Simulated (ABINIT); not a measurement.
# Te2Mo (P6_3/mmc) in ABINIT: dielectric tensor with LDA

Aim: the dielectric tensor of Te2Mo with LDA.

Everything below comes from runs of ABINIT 10.8.3 (patched build). Logs are shortened: lines on timing, memory, paths and dates and some standing lists are left out, and cuts for length are marked. The log counts tension as positive stress, the text compression.

### Step 1. The structure

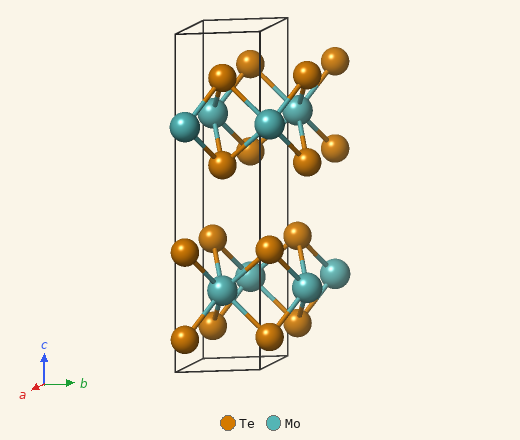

The structure, seen slightly off an axis (tellurium orange, molybdenum teal).

### Step 2. Dielectric tensor, LDA

File run.abi:

```
# Datasets
ndtset 3

# Pseudopotentials
pp_dirpath "./"
pseudos "Te.upf, Mo.upf"

# Structure
acell 6.6484344517 6.6484344517 26.4062769751
rprim
     1.0000000000     0.0000000000     0.0000000000
    -0.5000000000     0.8660254038     0.0000000000
     0.0000000000     0.0000000000     1.0000000000
ntypat 2
znucl 52 42
natom 6
typat 1 1 1 1 2 2
xred
            2/3            1/3   0.3790000000
            1/3            2/3   0.8790000000
            2/3            1/3   0.1210000000
            1/3            2/3   0.6210000000
            2/3            1/3            3/4
            1/3            2/3            1/4

# Plane-wave basis
ecut 35.0

# k points
ngkpt 6 6 2
nshiftk 1
shiftk 0.0 0.0 0.5

# Exchange and correlation
ixc 7

# Bands and occupations
nband 46
occopt 1

# SCF cycle
nstep 80
diemac 6.0

# Output
prteig 0
prtebands 0
prtwf 0
prtden 0
prtpot 0

# Dataset 1: ground state
kptopt1 1
tolvrs1 1.0e-15
prtwf1 1

# Dataset 2: derivatives of the wave functions by k
iscf2 -3
rfelfd2 2
rfdir2 1 1 1
getwfk2 1
kptopt2 2
nqpt2 1
qpt2 0.0 0.0 0.0
tolwfr2 1.0e-18
prtwf2 1

# Dataset 3: response at q = 0 to electric field
rfelfd3 3
rfdir3 1 1 1
getwfk3 1
getddk3 2
kptopt3 2
nqpt3 1
qpt3 0.0 0.0 0.0
tolvrs3 1.0e-9
```

File mrgddb.in:

```
merged_DDB
Te2Mo
2
runo_DS1_DDB
runo_DS3_DDB
```

File anaddb.abi:

```
ddb_filepath "merged_DDB"
output_file "anaddb.abo"
outdata_prefix "ana"
asr 2
chneut 1
dipdip 1
dieflag 2
enunit 0
```

Potentials or basis: PseudoDojo NC SR LDA v0.4.1 standard.

Run with:

```sh
$ mpirun --bind-to none -np 4 abinit run.abi > log 2>&1
$ mrgddb < mrgddb.in > mrgddb.log 2>&1
$ anaddb anaddb.abi > anaddb.log 2>&1
```

run.abo:

```text
.Version 10.8.3 of ABINIT
 DATASET    1 : space group P6_3/m m c (#194); Bravais hP (primitive hexag.)
================================================================================
 Values of the parameters that define the memory need for DATASET  1.
     intxc =       0    ionmov =       0      iscf =       7    lmnmax =       6
     lnmax =       6     mgfft =     144  mpssoang =       3    mqgrid =    7033
     natom =       6  nloc_mem =       1    nspden =       1   nspinor =       1
    nsppol =       1      nsym =      24    n1xccc =    2501    ntypat =       2
    occopt =       1   xclevel =       1
       mpw =       10017          nfft =      186624          nkpt =           7
================================================================================
================================================================================

 DATASET    2 : space group P6_3/m m c (#194); Bravais hP (primitive hexag.)
================================================================================
 Values of the parameters that define the memory need for DATASET  2 (RF).
     intxc =       0      iscf =      -3    lmnmax =       6     lnmax =       6
     mgfft =     144  mpssoang =       3    mqgrid =    7033     natom =       6
  nloc_mem =       1    nspden =       1   nspinor =       1    nsppol =       1
      nsym =      24    n1xccc =    2501    ntypat =       2    occopt =       1
   xclevel =       1
      nfft =      186624          nkpt =          36
================================================================================
================================================================================

 DATASET    3 : space group P6_3/m m c (#194); Bravais hP (primitive hexag.)
================================================================================
 Values of the parameters that define the memory need for DATASET  3 (RF).
     intxc =       0      iscf =       7    lmnmax =       6     lnmax =       6
     mgfft =     144  mpssoang =       3    mqgrid =    7033     natom =       6
  nloc_mem =       1    nspden =       1   nspinor =       1    nsppol =       1
      nsym =      24    n1xccc =    2501    ntypat =       2    occopt =       1
   xclevel =       1
      nfft =      186624          nkpt =          36
================================================================================
================================================================================

--------------------------------------------------------------------------------
------------- Echo of variables that govern the present computation ------------
--------------------------------------------------------------------------------
 -outvars: echo values of preprocessed input variables --------
            acell      6.6484344517E+00  6.6484344517E+00  2.6406276975E+01 Bohr
              amu      1.27600000E+02  9.59400000E+01
           diemac      6.00000000E+00
             ecut      3.50000000E+01 Hartree
           getddk1          0
           getddk2          0
           getddk3          2
           getwfk1          0
           getwfk2          1
           getwfk3          1
             iscf1          7
             iscf2         -3
             iscf3          7
              ixc           7
           jdtset        1    2    3
           kptopt1          1
           kptopt2          2
           kptopt3          2
         kptrlatt        6    0    0      0    6    0      0    0    2
          kptrlen      3.98906067E+01
            natom           6
            nband1         46
            nband2         46
            nband3         46
           ndtset           3
            ngfft          36      36     144
             nkpt1          7
             nkpt2         36
             nkpt3         36
             nqpt1          0
             nqpt2          1
             nqpt3          1
            nstep          80
             nsym          24
           ntypat           2
        optdriver1          0
        optdriver2          1
        optdriver3          1
           prtden           0
        prtebands           0
           prteig           0
            prtwf1          1
            prtwf2          1
            prtwf3          0
           rfelfd1          0
           rfelfd2          2
           rfelfd3          3
[... 611 lines left out ...]
meta: {optdriver: 1, rfelfd: 3, }
...

 mkfilename : getwfk/=0, take file _WFK from output of DATASET   1.

 mkfilename : getddk/=0, take file _1WF from output of DATASET   2.

 Exchange-correlation functional for the present dataset will be:
  LDA: Perdew-Wang 92 LSD fit to Ceperley-Alder data - ixc=7
  J.P.Perdew and Y.Wang, PRB 45, 13244 (1992)

 Real(R)+Recip(G) space primitive vectors, cartesian coordinates (Bohr,Bohr^-1):
 R(1)=  6.6484345  0.0000000  0.0000000  G(1)=  0.1504113  0.0868400  0.0000000
 R(2)= -3.3242172  5.7577131  0.0000000  G(2)=  0.0000000  0.1736801  0.0000000
 R(3)=  0.0000000  0.0000000 26.4062770  G(3)=  0.0000000  0.0000000  0.0378698
 Unit cell volume ucvol=  1.0108264E+03 bohr^3
 Angles (23,13,12)=  9.00000000E+01  9.00000000E+01  1.20000000E+02 degrees
 setup1 : take into account q-point for computing boxcut.

 getcut: wavevector=  0.0000  0.0000  0.0000  ngfft=  36  36 144
         ecut(hartree)=     35.000   => boxcut(ratio)=   2.03322
--------------------------------------------------------------------------------

 ==>  initialize data related to q vector <==

 The list of irreducible perturbations for this q vector is:
    1)    idir= 1    ipert=   8
    2)    idir= 3    ipert=   8

================================================================================

 The perturbation idir=   2  ipert=   8 is
 symmetric of a previously calculated perturbation.
 So, its SCF calculation is not needed.

--------------------------------------------------------------------------------
 Perturbation wavevector (in red.coord.)   0.000000  0.000000  0.000000
 Perturbation : homogeneous electric field along direction   1
 The set of symmetries contains only one element for this perturbation.
 symkpt : not enough symmetry to change the number of k points.

--------------------------------------------------------------------------------

--------------------------------------------------------------------------------
[... 67 lines left out ...]
 2DEtotal=   -0.1866533021E+04 Ha. Also 2DEtotal=   -0.507909509726E+05 eV
    (  non-var. 2DEtotal :   -1.8665330196E+03 Ha)

--------------------------------------------------------------------------------
 Perturbation wavevector (in red.coord.)   0.000000  0.000000  0.000000
 Perturbation : homogeneous electric field along direction   3
 The set of symmetries contains only one element for this perturbation.
 symkpt : not enough symmetry to change the number of k points.

--------------------------------------------------------------------------------

--------------------------------------------------------------------------------
[... 44 lines left out ...]
 2DEtotal=   -0.4481355088E+02 Ha. Also 2DEtotal=   -0.121943884192E+04 eV
    (  non-var. 2DEtotal :   -4.4813545425E+01 Ha)
================================================================================

 ---- first-order wavefunction calculations are completed ----

 ==> Compute Derivative Database <==
 The violation of the charge neutrality conditions
 by the effective charges is as follows :
    atom        electric field
 displacement     direction
       1               1       -0.027272        0.000000
       1               2        0.000000        0.000000
       1               3        0.000000        0.000000
       2               1       -0.000000        0.000000
       2               2       -0.027272        0.000000
       2               3        0.000000        0.000000
       3               1        0.000000        0.000000
       3               2        0.000000        0.000000
       3               3        0.050504        0.000000

 Effective charge tensors after
 imposition of the charge neutrality (if requested by user),
 and eventual restriction to some part :
   atom    displacement
         1         1    1.614718E+00    0.000000E+00    0.000000E+00
         1         2    8.413626E-17    1.614718E+00    0.000000E+00
         1         3    0.000000E+00    0.000000E+00    8.876867E-01
         2         1    1.614718E+00    0.000000E+00    0.000000E+00
         2         2    8.413626E-17    1.614718E+00    0.000000E+00
         2         3    0.000000E+00    0.000000E+00    8.876867E-01
[... 10 lines left out ...]
         6         2    4.487631E-16   -3.229436E+00    0.000000E+00
         6         3    0.000000E+00    0.000000E+00   -1.775373E+00
 Now, the imaginary part of the dynamical matrix is zeroed

  Dielectric tensor, in cartesian coordinates,
     j1       j2             matrix element
  dir pert dir pert     real part    imaginary part

   1    8   1    8        20.4853971446        -0.0000000000

   2    8   2    8        20.4853971453        -0.0000000000

   3    8   3    8        10.8400474293        -0.0000000000

  Effective charges, in cartesian coordinates,
  (from electric field response)
   if specified in the inputs, charge neutrality has been imposed
     j1       j2             matrix element
  dir pert dir pert     real part    imaginary part

   1    1   1    8         1.6147181939         0.0000000000
   1    2   1    8         1.6147181939         0.0000000000
   1    3   1    8         1.6147181939         0.0000000000
   1    4   1    8         1.6147181939         0.0000000000
   1    5   1    8        -3.2294363875         0.0000000000
   1    6   1    8        -3.2294363875         0.0000000000
[... 8 lines left out ...]
   3    1   3    8         0.8876867181         0.0000000000
   3    2   3    8         0.8876867181         0.0000000000
   3    3   3    8         0.8876867181         0.0000000000
   3    4   3    8         0.8876867181         0.0000000000
   3    5   3    8        -1.7753734369         0.0000000000
   3    6   3    8        -1.7753734369         0.0000000000

== END DATASET(S) ==============================================================
================================================================================

 -outvars: echo values of variables after computation  --------
            acell      6.6484344517E+00  6.6484344517E+00  2.6406276975E+01 Bohr
           etotal1    -5.5932658940E+02
           etotal2    -9.9775677543E+00
           etotal3    -4.4813550875E+01
            fcart1    -4.0500440257E-28 -5.4560193530E-28 -4.4473850578E-03
                      -2.4300264154E-28 -2.6500665429E-28 -4.4473850578E-03
                      -8.1000880515E-29  2.0265214740E-28  4.4473850578E-03
                       2.4300264154E-28  2.0265214740E-28  4.4473850578E-03
                       2.4300264154E-28  2.0265214740E-28 -0.0000000000E+00
                       2.4300264154E-28  2.0265214740E-28 -0.0000000000E+00
            fcart3     0.0000000000E+00  0.0000000000E+00  0.0000000000E+00
                       0.0000000000E+00  0.0000000000E+00  0.0000000000E+00
                       0.0000000000E+00  0.0000000000E+00  0.0000000000E+00
                       0.0000000000E+00  0.0000000000E+00  0.0000000000E+00
                       0.0000000000E+00  0.0000000000E+00  0.0000000000E+00
                       0.0000000000E+00  0.0000000000E+00  0.0000000000E+00
            rprim      1.0000000000E+00  0.0000000000E+00  0.0000000000E+00
                      -5.0000000000E-01  8.6602540380E-01  0.0000000000E+00
                       0.0000000000E+00  0.0000000000E+00  1.0000000000E+00
           strten1     1.0213339644E-04  1.0213339587E-04  1.0033498763E-04
                       0.0000000000E+00  0.0000000000E+00  0.0000000000E+00
           strten3     0.0000000000E+00  0.0000000000E+00  0.0000000000E+00
                       0.0000000000E+00  0.0000000000E+00  0.0000000000E+00
           xangst      1.7590999988E+00  1.0156168579E+00  5.2959943964E+00
                      -6.5099777377E-17  2.0312337157E+00  1.2282794392E+01
                       1.7590999988E+00  1.0156168579E+00  1.6908055989E+00
                      -6.5099777377E-17  2.0312337157E+00  8.6776055941E+00
                       1.7590999988E+00  1.0156168579E+00  1.0480199993E+01
                      -6.5099777377E-17  2.0312337157E+00  3.4933999976E+00
             xred      6.6666666667E-01  3.3333333333E-01  3.7900000000E-01
                       3.3333333333E-01  6.6666666667E-01  8.7900000000E-01
                       6.6666666667E-01  3.3333333333E-01  1.2100000000E-01
                       3.3333333333E-01  6.6666666667E-01  6.2100000000E-01
                       6.6666666667E-01  3.3333333333E-01  7.5000000000E-01
                       3.3333333333E-01  6.6666666667E-01  2.5000000000E-01
 Calculation completed.
```

It took 44 min on 4 MPI ranks of Arm Neoverse V2, shared host; peak memory 1.2 GiB.

Results:

```yaml
Free_energy: -15220.0519 eV
Pressure: -3.0 GPa
Largest_force: 0.229 eV/Å
Electronic_dielectric_tensor_diagonal: 20.49, 20.49, 10.84
Born_charges_mean_of_the_diagonal: Te +1.37; Mo -2.74 e
```

Forces in eV/Å, atoms in the order of the input:
```
Te   0.000  0.000 -0.229
Te   0.000  0.000 -0.229
Te   0.000  0.000  0.229
Te   0.000  0.000  0.229
Mo   0.000  0.000  0.000
Mo   0.000  0.000  0.000
```

Electronic dielectric tensor:
```
20.49  0.00  0.00
 0.00 20.49  0.00
 0.00  0.00 10.84
```

Born effective charge tensors (e):
atom 1, Te
```
1.61 0.00 0.00
0.00 1.61 0.00
0.00 0.00 0.89
```
atom 2, Te
```
1.61 0.00 0.00
0.00 1.61 0.00
0.00 0.00 0.89
```
atom 3, Te
```
1.61 0.00 0.00
0.00 1.61 0.00
0.00 0.00 0.89
```
atom 4, Te
```
1.61 0.00 0.00
0.00 1.61 0.00
0.00 0.00 0.89
```
atom 5, Mo
```
-3.23  0.00  0.00
 0.00 -3.23  0.00
 0.00  0.00 -1.78
```
atom 6, Mo
```
-3.23  0.00  0.00
 0.00 -3.23  0.00
 0.00  0.00 -1.78
```

The run has no spin-orbit coupling, so splittings on Te are missing.
